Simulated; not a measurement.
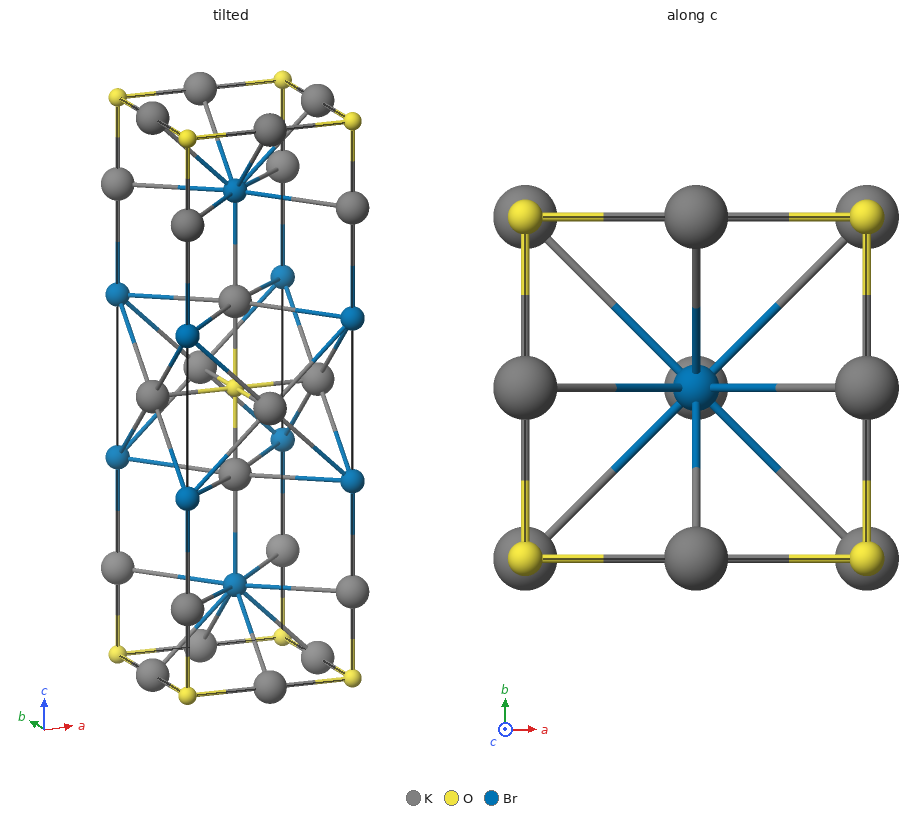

Drawn in the ball-and-stick manner and seen slightly off an axis and along the c axis. The wireframe shows the conventional unit cell. Cell: a = 5.17 Å, b = 5.17 Å, c = 16.62 Å, α = 90.00°, β = 90.00°, γ = 90.00°.

Shown is a structure as deposited in the Crystallography Open Database, scaled to 101.7 % of the listed volume, as it stood before any relaxation. It was run through an electronic-structure code as a DFT input.

### Give a description of the structure.

The stoichiometry is K4Br2O. It belongs to space group I4/mmm (No. 139) and has a body-centred tetragonal lattice. With Z = 2, the cell contains 8 K, 4 Br, 2 O. About every O there are six K in an octahedral arrangement at about 2.6 Å. Each Br has nine K at about 3.3 to 3.7 Å. The bonds build a three-dimensional framework.

Method: DFT, PAW plane waves, r2SCAN; an energy cutoff of 500 eV, k-points about 0.25 Å⁻¹ apart, Fermi-Dirac smearing of 0.035 eV, no spin polarisation.

### Is the electronic structure metallic or gapped?

A semiconductor at this level, with a gap of 1.39 eV on the k-mesh.

### What does a Bader analysis give?

K +0.80 to +0.83 e; Br -0.86 e; O -1.52 e.

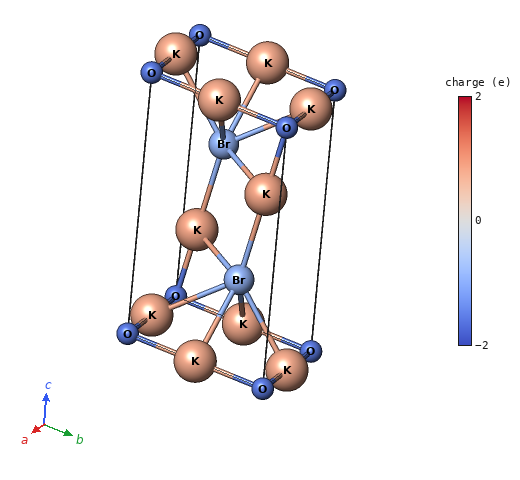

The atoms coloured by those charges. The run's cell of 7 atoms is drawn in a reduced setting, so axes and origin can differ from the first picture.

### Can this geometry be taken as optimised?

No. The largest force is 0.08 eV/Å, on K. The pressure is -0.4 GPa, so the cell would contract.

Run time: the run behind this (7 atoms in its input) took 2.5 min of wall time on one thread (processor not recorded). The program was a development build.
